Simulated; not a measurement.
**CdTe: single-point calculation**

The run: single-point calculation of CdTe (F-43m, 2 atoms in the cell). Method and program: DFT PBE, scalar-relativistic, plane waves, PAW, no spin polarisation.

The structure derives from an entry of the Crystallography Open Database.

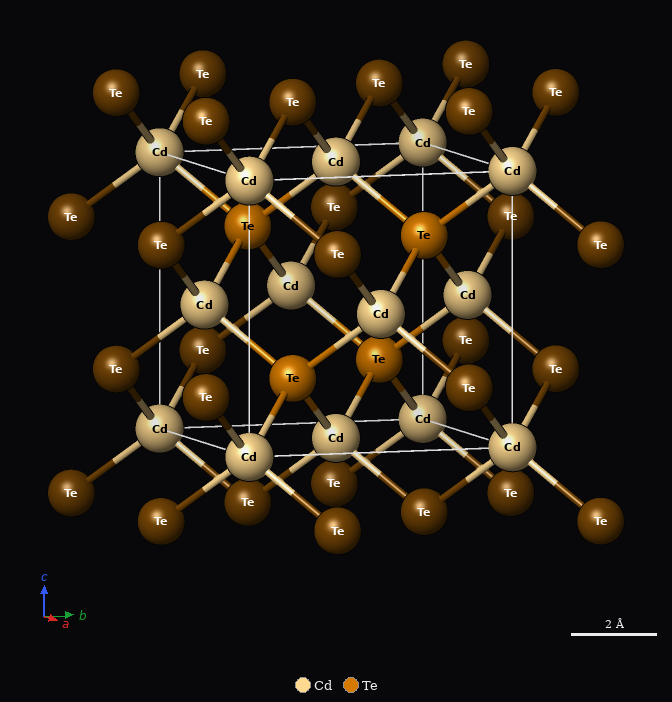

The structure (ball-and-stick view of the cell 4 times as large as that of the calculation, set on its symmetry axes, seen slightly off an axis; neighbours outside the cell are drawn fainter). Near neighbours in the crystal (not all of them lie inside the picture): Cd has 4 Te at 2.87 Å; Te has 4 Cd at 2.87 Å.

**The input**
```yaml
crystal:
  lattice:
    - [0.0, 3.308686635, 3.308686635]
    - [3.308686635, 0.0, 3.308686635]
    - [3.308686635, 3.308686635, 0.0]
  atoms:
    - { symbol: Cd, position: [0.0, 0.0, 0.0] }
    - { symbol: Te, position: [0.25, 0.25, 0.25] }
basis:
  ecutwfc: 420
kpoints:
  mp_grid: { grid: [10, 10, 10] }
  band_path:
    path:
      - [0.0, 0.0, 0.0]
      - [-0.5, -0.5, 0.0]
      - [-0.375, -0.375, 0.25]
      - [-0.375, 0.0, 0.375]
      - [0.0, 0.0, 0.5]
      - [-0.5, -0.25, 0.25]
    npoints: 1
hamiltonian:
  xc: pbe
scf:
  occupations: { method: gaussian, width: 0.02 }
  n_extra_bands: 4
output:
  forces: true
  stress: true
  eigenvalues: true
  write_density: true
  write_potential: true
  elf: true
  volumetric_format: npy
```

Launch command:
```bash
dft run input.yaml --threads 1 --pin off --max-ram 2560MiB --backend cpu --events-out ev --progress --plain --runs-dir out
```

**Log**
```
scf.n_extra_bands = 4 over 18 filled bands (N_el = 36.0): the run solves 22 bands
Engine: dft, x86_64-unknown-linux-gnu
Pseudopotentials: kind: paw
Pseudopotential: Cd, paw, valence charge 20, recommended cutoff 420 eV (normal), Cd.paw
Pseudopotential: Te, paw, valence charge 16, recommended cutoff 420 eV (normal), Te.paw
Functional definition: PBE
  parameter kappa = 0.804
  parameter beta = 0.06672455060314922
  exchange = pbe_x(kappa = kappa, mu = beta*pi^2/3)
  correlation = pbe_c(beta = beta)
Crystal: 2 atoms, lattice volume = 72.443 Å³
Basis set: ecut = 420 eV, 1411 PW (Γ), exchange–correlation on 64×64×64 points (8 copies of the dense FFT grid, shifted against one another)
Bands: 22, of which v1, the nominal top of the filled ones, is band 18 counted from 1 (17 counted from 0)
Symmetry: 24 space group operations
Space group: F-43m (ITA 216), of the structure as read, at distance tolerance 4.2e-5 Å
k-points: 47 of 1000 (time reversal used)
Non-local potential: Cd, projectors of the file, l = 0: 3, l = 1: 2, l = 2: 2, l = 3: 1
Non-local potential: Te, projectors of the file, l = 0: 2, l = 1: 2, l = 2: 2, l = 3: 2
PAW form: soft (Blöchl's): semilocal exchange-correlation on the pseudo side does not see the compensation charge
PAW one-centre angular grid: Cd, 590 points (default); XC on 64 Gauss nodes
PAW one-centre angular grid: Te, 590 points (default); XC on 64 Gauss nodes
Initial density: superposition of atomic densities (neutral atoms: chi_scale 0, normalization atom), corrected by the library's trained network
Initial wavefunctions: pseudopotential atomic-orbital guess
Functional: x = pbe(κ = 0.804, μ = 0.2195149727645171), c = pbe(β = 0.06672455060314922)
SCF iter   1: F=—  HF=-15235.340186 eV  |F-HF|=—  |Δ(HF+E_count)|=         —  Δρ=1.49e-3  dr2=4.12e-3  ethr=1.77e-3  ⟨swp⟩=6.2  Hψ=4928  notcnv=0
preconditioner: auto → none  [insulator: Δε(μ)=0.561 eV  Ē_g=11.165 eV  σ=0.020 eV  W_gap=1.00  n_scr=14 (ndim 8)  ℏωp=18.5 eV  f_vac=0.207  D(μ)=0.00/eV (n_scr^D=0)  ε∞_Penn≈3.7]
SCF iter   2: F=—  HF=-15235.339332 eV  |F-HF|=—  |Δ(HF+E_count)|=   8.54e-4  Δρ=5.49e-4  dr2=2.25e-4  ethr=1.14e-5  ⟨swp⟩=2.8  Hψ=2089  notcnv=0
SCF iter   3: F=—  HF=-15235.339396 eV  |F-HF|=—  |Δ(HF+E_count)|=   6.36e-5  Δρ=1.99e-4  dr2=3.08e-5  ethr=6.24e-7  ⟨swp⟩=3.0  Hψ=1985  notcnv=0
SCF iter   4: F=—  HF=-15235.339421 eV  |F-HF|=—  |Δ(HF+E_count)|=   2.57e-5  Δρ=8.98e-5  dr2=8.44e-6  ethr=8.55e-8  ⟨swp⟩=2.6  Hψ=1722  notcnv=0
SCF iter   5: F=—  HF=-15235.339436 eV  |F-HF|=—  |Δ(HF+E_count)|=   1.53e-5  Δρ=2.51e-5  dr2=5.50e-7  ethr=2.34e-8  ⟨swp⟩=2.0  Hψ=1457  notcnv=0
SCF iter   6: F=-15235.339439 eV  HF=-15235.339439 eV  |F-HF|=4.29e-8  |Δ(HF+E_count)|=   2.22e-6  Δρ=3.24e-6  dr2=9.49e-9  ethr=2.78e-10  ⟨swp⟩=12.0  Hψ=7477  notcnv=0
SCF 1 converged in 6 iterations: F = -15235.339439 eV  dr2 = 9.49e-9
  greatest PAW one-centre occupation: 1.000 electrons in one spin orbital (limit 2), on the Cd atom at site 0 (counted from 0), in its partial waves of l = 0
```

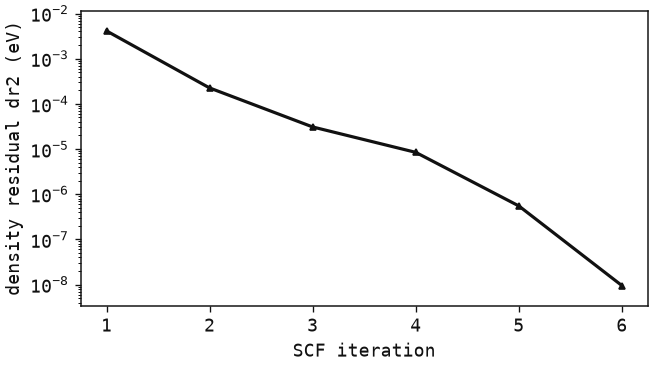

Convergence of the self-consistent field: density residual dr2 against the SCF iteration. The residual falls at every step.

```
NSCF: frozen V_eff on 6 k-points
SCF converged after 6 iterations
Free energy (F): -15235.339439 eV
Harris-Foulkes:  -15235.339439 eV  (|F-HF|=4.29e-8)
Internal energy: -15235.339439 eV  (E = F + TS)
E sigma→0 (E₀):  -15235.339439 eV
Fermi energy:    6.900297 eV
--- Per-component energies (eV) ---
  E_band       = -814.993255
  E_kinetic    = 684.557508
  E_local      = -5554.747603  (includes V_loc(G=0)·N_el)
  E_nonlocal   = -276.748844
  E_hartree    = 2788.911049
  E_xc         = -300.465039
  E_vxc        = -324.994266  (∫ρ·V_xc dr)
  E_paw        = -8746.033681  (= ΣΔE_a)
  E_vpaw       = -920.885177  (= ΣTr[D̂ρ^β])
  E_aug_tail   = -0.000158  (compensation charges beyond the density's cutoff)
  E_ewald      = -3830.812672
  E_smearing   = -0.000000  (= −TS)
  E_closure    = -0.000000  (closes the sum)
  Σ components = -15235.339439   (vs F -15235.339439, Δ=0.00e0)
--- Forces (eV/Å), atoms counted from 1 ---
  atom   1  Cd     0.00000000    -0.00000000    -0.00000000
  atom   2  Te    -0.00000000     0.00000000    -0.00000000
  max |Σ_I F_I| component: 1.48e-16 eV/Å
--- Stress (GPa, compression-positive) ---
        0.014456       0.000000      -0.000000
       -0.000000       0.014456       0.000000
       -0.000000       0.000000       0.014456
  P = ⅓ Tr σ = 0.0145 GPa (0.145 kbar)
--- Band table (eV; the first three rows and the last of 47) ---
  k-point 0: bands = ["-95.3712", "-56.4333", "-56.4333", "-56.4333", "-29.2853", "-29.2853", "-29.2853", "-29.2793", "-29.2793", "-4.2294", "-1.4754", "-1.4754", "-1.4754", "-1.2579", "-1.2579", "6.6065", "6.6065", "6.6065", "7.1933", "11.2603", "11.2603", "11.2603"]
  k-point 1: bands = ["-95.3712", "-56.4333", "-56.4333", "-56.4333", "-29.2853", "-29.2852", "-29.2852", "-29.2793", "-29.2793", "-4.1966", "-1.4694", "-1.4694", "-1.4485", "-1.2584", "-1.2584", "5.7118", "6.5273", "6.5273", "7.9126", "11.1961", "11.3899", "11.3899"]
  k-point 2: bands = ["-95.3712", "-56.4333", "-56.4333", "-56.4333", "-29.2853", "-29.2852", "-29.2852", "-29.2793", "-29.2793", "-4.1105", "-1.4543", "-1.4543", "-1.3626", "-1.2586", "-1.2586", "4.5785", "6.3373", "6.3373", "8.4228", "11.4752", "11.6624", "11.6624"]
  k-point 46: bands = ["-95.3712", "-56.4334", "-56.4333", "-56.4333", "-29.2854", "-29.2851", "-29.2848", "-29.2793", "-29.2791", "-3.7857", "-1.3710", "-1.3655", "-1.2878", "-1.2518", "-0.7782", "2.7042", "4.5654", "4.6904", "10.4561", "10.8639", "12.6233", "13.1779"]
```

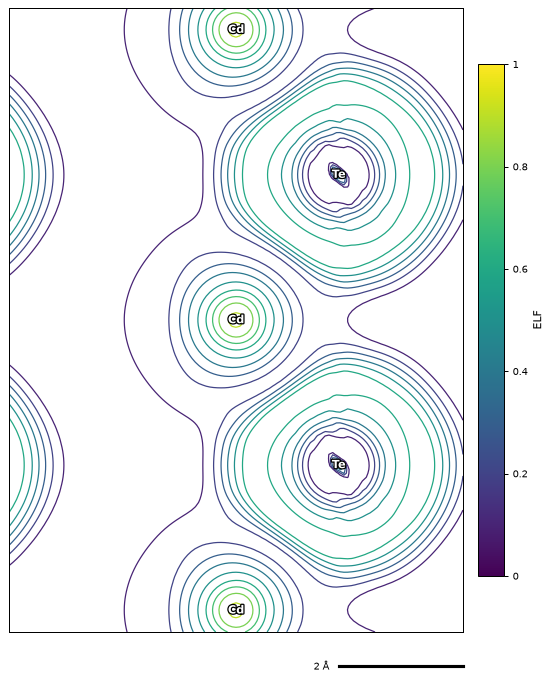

ELF on the (011) plane of the conventional cell. Atoms in the plane: Cd and Te. Cd–Te (2.87 Å): the ELF peaks at about 0.70 in the valence shell of Te, 1.2 Å from its nucleus, and drops to about 0.15 between the two atoms. The strong features right at Cd lie inside the PAW spheres (semicore, d or f shells) and say nothing about bonding. The plotted fields are those of the smooth pseudo-waves, so they aren't physical inside the PAW spheres.

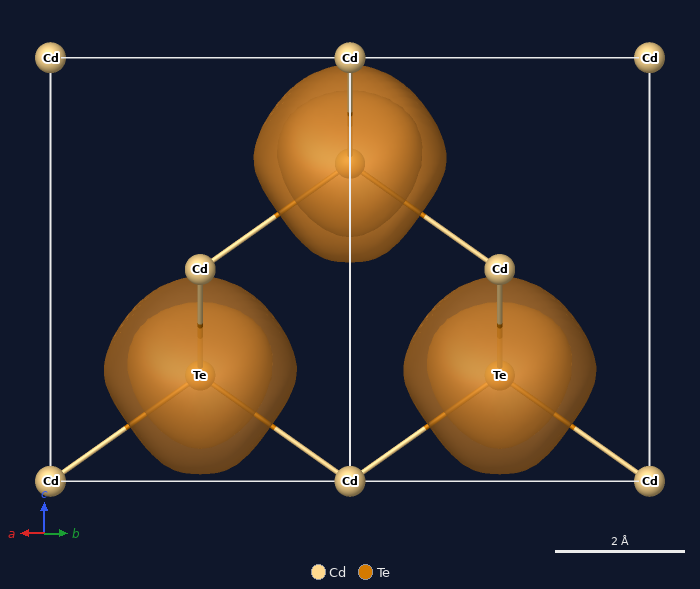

Isosurface of the ELF at 0.6 (orange), seen along [110]. Only the valence region is drawn (cores and ρ < 0.01 e/Å³ removed). Sticks mark near contacts. The outline is the cell set on symmetry axes. Values along some short contacts: Cd–Te (2.87 Å): the ELF peaks at about 0.70 in the valence shell of Te, 1.2 Å from its nucleus, and drops to about 0.15 between the two atoms.

**Summary**

```tsv
quantity	value
outcome	converged
space group (tolerance 0.01 Å)	F-43m (216)
electrons treated	36
free energy	−15235.3394 eV
Fermi energy	6.900 eV
gap on the k-point mesh	0.59 eV
gap on the band path	0.59 eV
pressure	0.01 GPa
largest force (length of the vector)	under 0.001 eV/Å
hardware	1 thread of Intel Xeon @ 2.50GHz (Skylake/Cascade Lake), 64 GiB of memory available, shared host
wall time	8.1 s
peak memory	0.44 GiB
```
